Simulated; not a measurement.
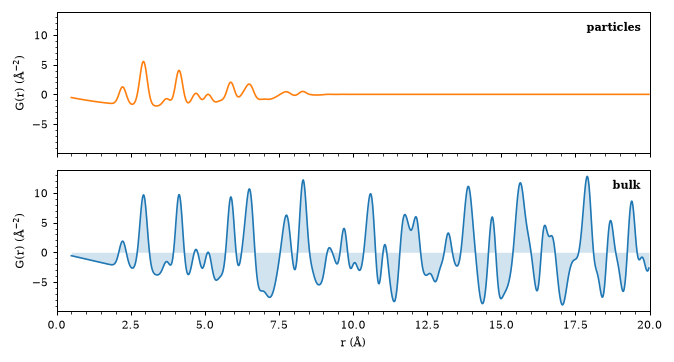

Computed X-ray G(r), with each pair weighted by the product of the atomic numbers (X-ray weights at Q = 0) and a uniform peak width σ = 0.12 Å, for spherical particles of NbN with the bulk structure: the bulk G(r) is multiplied by the envelope of a sphere of diameter D, 1 − 3r/2D + r³/2D³, with no surface relaxation. The number density is 0.0914 atoms per Å³. Structure used: coordinates from a relaxation with the program, DFT, PAW plane waves, pbe.

> How large are the particles?

About 10 Å (1.0 nm): the signal is half of the bulk amplitude at r ≈ 3.5 Å and vanishes at r = D, fading from view somewhat earlier.

> Roughly how many atoms does one particle hold?

About 48 (number density 0.0914 Å⁻³ times πD³/6).

Cost: the run behind this (2 atoms in its input) needed 17 s (wall time) on 2 threads of Arm Neoverse V2. The host was shared with other jobs. The program was a development build.
